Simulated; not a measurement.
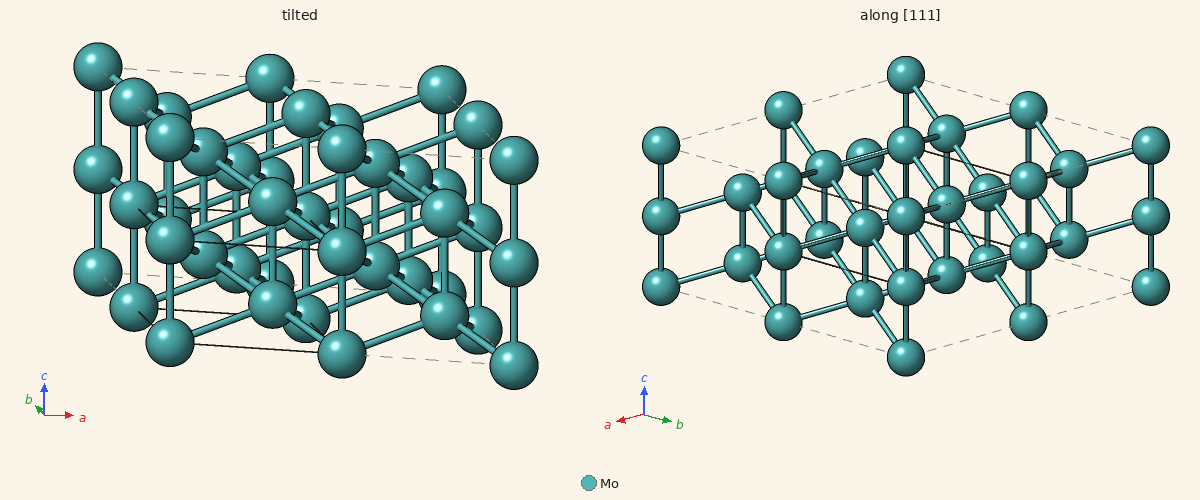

Crystal structure, ball-and-stick style, seen slightly off an axis and along [111]. The picture spans 2×2×2 cells, one conventional unit cell being drawn with solid lines. Cell: a = 4.581 Å, b = 4.581 Å, c = 2.642 Å, α = 90.00°, β = 90.00°, γ = 120.00°.

Notes on the structure:

The element is molybdenum. The atoms follow space group R-3m (No. 166); the Bravais lattice is rhombohedral (trigonal R). The cell holds three atoms. Each Mo is bonded to eight Mo in a cubic arrangement at about 2.6 to 2.8 Å. Some metal-metal contacts may not be counted. The bonds build a three-dimensional framework.

The model was built from a structure as deposited in the Crystallography Open Database. The cell was then strained or its atoms displaced on purpose. The program was used for an electronic-structure calculation on it.

Timing: the PBE single point behind this took 16 s (wall time) on one thread (processor not recorded). The command was `dft run input.yaml --threads 1 --pin off --max-ram 1331MiB --backend cpu --events-out ev --progress --plain --runs-dir out`. The program was a development build.
